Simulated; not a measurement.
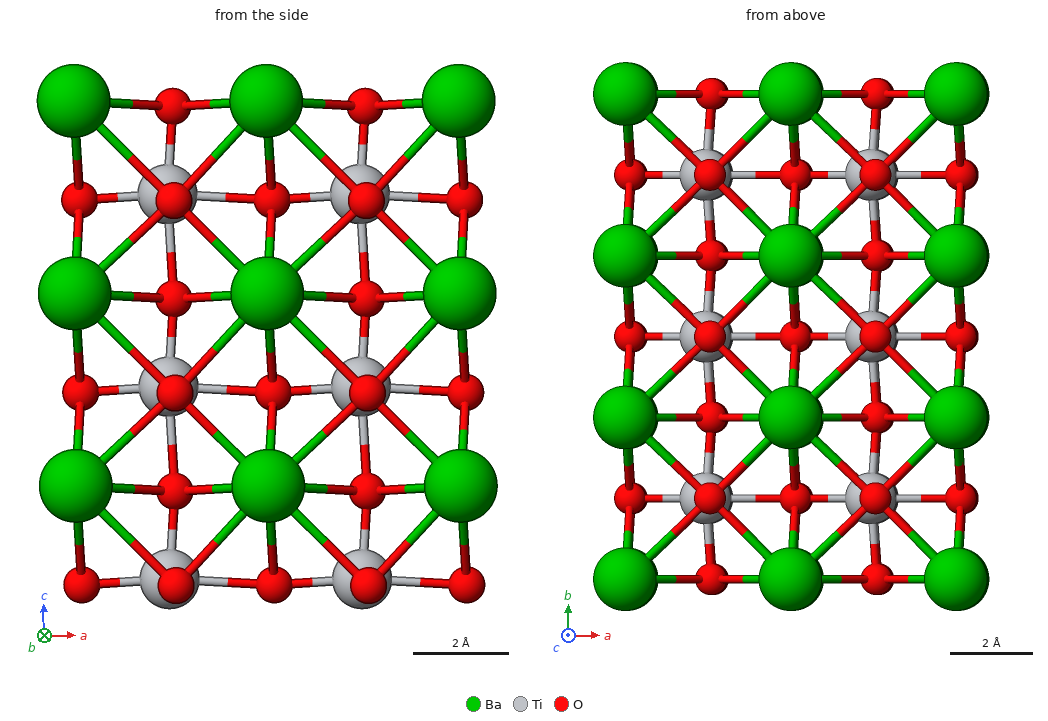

A ball-and-stick picture of a periodic slab, seen from the side and from above. The surface normal points up in side views; the vacuum is left out. 2×3 cells are drawn in the plane, with atoms at the edges repeated.

The cell holds 3 Ba, 3 Ti, 9 O.

> Give the termination of both faces.

The top face ends in Ba and O, the bottom face in O and Ti. The faces differ, so the slab can carry a dipole.

> What is the thickness of the slab?

About 10 Å from the lowest to the highest atom.

> Give the sequence of planes from the top.

Six planes: BaO / TiO2 / BaO / TiO2 / BaO / TiO2.

The model was built from a structure as deposited in the Crystallography Open Database. The crystal was then opened or pressed together across a cut. An electronic-structure calculation with the program was run on it.

At this level of theory the run's own cell isn't at rest (forces up to 1.7 eV/Å), so its distances can differ from those at equilibrium, the more so the softer the solid.

Cost: the r2SCAN single point behind this (15 atoms in its input) took 80 s of wall time on 2 threads of Intel Xeon at 2.7 GHz, with a peak memory of 1.3 GiB. The host was shared, and the program was a development build.
